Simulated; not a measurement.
# PtTeSe: 5 runs along one coordinate

System: PtTeSe (P3m1, 3 atoms in the cell).
Method: Kohn-Sham DFT of a periodic cell, LDA, built-in PAW, no spin polarisation.

The 5 runs differ only in the geometry, by an even scaling of the cell at fixed fractional positions. The structure derives from a Materials Project entry.

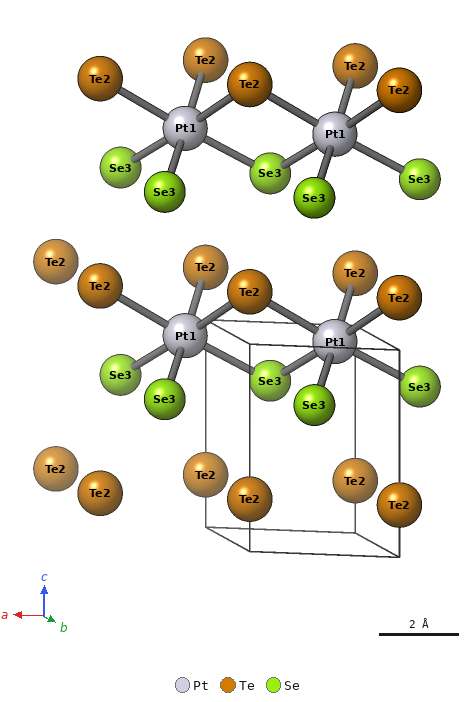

Figure 1. The structure of run 3 (ball-and-stick view of the cell of the calculation, repeated 2 × 1 × 2, seen at an oblique angle; bonded neighbours outside the cell are drawn too; atoms are numbered from 1 in the order of the input).

### Input of run 3
```yaml
crystal:
  lattice:
    - [3.9076674072, 0.0, 0.0]
    - [-1.9538337036, 3.3841392442, 0.0]
    - [0.0, 0.0, 5.34241448]
  atoms:
    - { symbol: Pt, position: [0.3333333333, 0.6666666667, 0.99248566] }
    - { symbol: Te, position: [0.0, 0.0, 0.25261467] }
    - { symbol: Se, position: [0.6666666667, 0.3333333333, 0.75489867] }
hamiltonian:
  xc: lda
  pseudopotentials: { kind: paw }
kpoints:
  mp_grid: { grid: [8, 8, 5] }
scf:
  occupations: { method: fermi_dirac, width: 0.05 }
output:
  forces: true
  stress: true
  eigenvalues: true
```

Command:
```bash
dft run input.yaml --threads 2 --pin off --max-ram 5632MiB --backend cpu --events-out ev --progress --plain --runs-dir out
```

Run 4 differs from it as follows:
```diff
-    - [3.9076674072, 0.0, 0.0]
-    - [-1.9538337036, 3.3841392442, 0.0]
-    - [0.0, 0.0, 5.34241448]
+    - [3.9335467535, 0.0, 0.0]
+    - [-1.9667733767, 3.4065514155, 0.0]
+    - [0.0, 0.0, 5.3777957395]
```

### Results, with one run withheld

```tsv
run	volume per atom (Å³)	free energy per atom, from the lowest run given (meV)	pressure (GPa)
1	22.137	0.00	2.60
2	23.079	0.16	−2.45
3	23.550	10.51	−4.55
4	24.021	?	?
5	24.962	73.67	−9.47
```

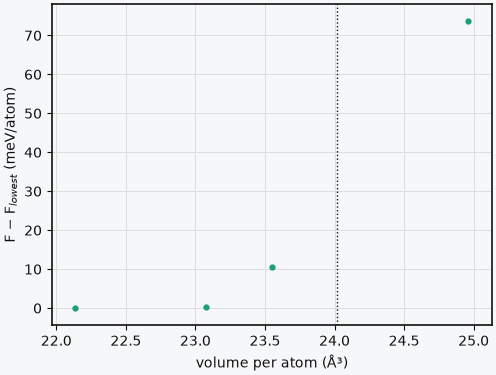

Figure 2. Free energy per atom of the runs given; the dotted line marks run 4.

Fit the runs given and predict run 4.

A quadratic polynomial in V^(−2/3) (the Birch–Murnaghan form), fitted to the 4 runs given, misses them by at most 0.08 meV per atom. With x = V^(−2/3) − 0.12225 Å⁻², it reads F = 6.4108 − 6859.7 x + 1.1895e+06 x² (meV per atom). At run 4 it gives 26.45 meV per atom, and the run itself gives 26.65. The slope of the fit gives a pressure −dF/dV of −6.37 GPa there, and the run prints −6.40 GPa. The fit has its minimum at 22.591 Å³ per atom, where V d²F/dV² gives 117 GPa. Cell shape and fractional positions are held, so this is the stiffness under even scaling; the relaxed bulk modulus wasn't computed and can be far lower in a crystal of layers, chains or molecules like this one.

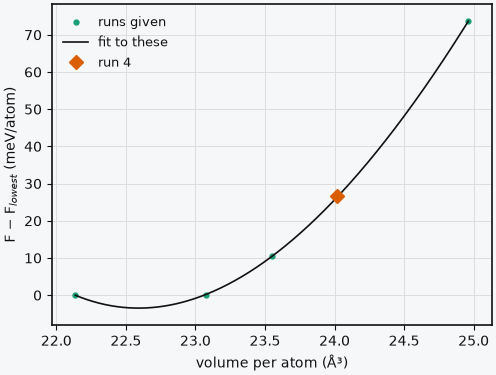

Figure 3. The fit and the withheld run.

### Output, shortened to warnings, some set-up lines, iterations and results (run 4)
```
Basis set: ecut = 420 eV, 1397 PW (Γ)
Symmetry: 6 space group operations
k-points: 40 of 320 (time reversal used)
Initial density: superposition of atomic densities (neutral atoms: chi_scale 0, normalization atom), corrected by the library's trained network
[...]
SCF iter   1: F=—  HF=-24456.533712 eV  |F-HF|=—  |Δ(HF+E_count)|=         —  Δρ=5.22e-3  dr2=1.03e-2  ethr=1.77e-3  ⟨swp⟩=6.3  Hψ=5115  notcnv=0
SCF iter   2: F=—  HF=-24456.532153 eV  |F-HF|=—  |Δ(HF+E_count)|=   1.56e-3  Δρ=2.14e-3  dr2=4.90e-3  ethr=2.05e-5  ⟨swp⟩=2.0  Hψ=2555  notcnv=0  defer=5
SCF iter   3: F=—  HF=-24456.530472 eV  |F-HF|=—  |Δ(HF+E_count)|=   1.68e-3  Δρ=7.22e-4  dr2=6.77e-4  ethr=9.79e-6  ⟨swp⟩=2.0  Hψ=2217  notcnv=0  defer=5
SCF iter   4: F=—  HF=-24456.530247 eV  |F-HF|=—  |Δ(HF+E_count)|=   2.26e-4  Δρ=1.18e-4  dr2=9.66e-6  ethr=1.35e-6  ⟨swp⟩=2.0  Hψ=1834  notcnv=0  defer=5
SCF iter   5: F=—  HF=-24456.530240 eV  |F-HF|=—  |Δ(HF+E_count)|=   6.35e-6  Δρ=2.51e-5  dr2=3.89e-7  ethr=1.93e-8  ⟨swp⟩=2.0  Hψ=2023  notcnv=0  defer=5
SCF iter   6: F=-24456.530240 eV  HF=-24456.530240 eV  |F-HF|=2.05e-8  |Δ(HF+E_count)|=  3.86e-10  Δρ=5.79e-6  dr2=3.27e-8  ethr=2.00e-10  ⟨swp⟩=7.3  Hψ=5857  notcnv=0
SCF 1 converged in 6 iterations: F = -24456.530240 eV  dr2 = 3.27e-8
SCF converged after 6 iterations
Free energy (F): -24456.530240 eV
Harris-Foulkes:  -24456.530240 eV  (|F-HF|=2.05e-8)
Internal energy: -24456.522966 eV  (E = F + TS)
E sigma→0 (E₀):  -24456.526603 eV
Entropy (-TS):   -0.007274 eV (-2.425 meV/atom)
Fermi energy:    11.849326 eV
--- Per-component energies (eV) ---
  E_band       = -901.564204
  E_kinetic    = 937.349043
  E_local      = -5998.730937  (includes V_loc(G=0)·N_el)
  E_nonlocal   = -686.436669
  E_hartree    = 2908.903211
  E_xc         = -487.254511
  E_vxc        = -505.368293  (∫ρ·V_xc dr)
  E_paw        = -15515.706740  (= ΣΔE_a)
  E_vpaw       = -466.182832  (= ΣTr[D̂ρ^β])
  E_aug_tail   = -0.000641  (compensation charges beyond the density's cutoff)
  E_ewald      = -5618.005615
  E_core_change = 3.359893  (= ΣΔE_core)
  E_smearing   = -0.007274  (= −TS)
  E_closure    = -0.000000  (closes the sum)
  Σ components = -24456.530240   (vs F -24456.530240, Δ=0.00e0)
--- Forces (eV/Å), atoms counted from 1 ---
  atom   1  Pt    -0.00000000    -0.00000000    -0.01517881
  atom   2  Te    -0.00000000     0.00000000    -0.38937310
  atom   3  Se    -0.00000000    -0.00000000     0.40461121
  max |Σ_I F_I| component: 5.93e-5 eV/Å
--- Stress (GPa, compression-positive) ---
       -6.418875       0.000000       0.000000
       -0.000000      -6.418875       0.000000
        0.000000       0.000000      -6.353385
  P = ⅓ Tr σ = -6.3970 GPa (-63.970 kbar)
```

Notes: Spin–orbit coupling is left out, which matters for Pt.

Timing: 5 timed runs behind this (LDA single point; inputs of 3 atoms) took 2.9 to 3.3 s of wall time each (median 3.1 s), on 2 threads of Intel Xeon Platinum 8375C (Ice Lake). The hosts were shared with other jobs. The program was a development build.
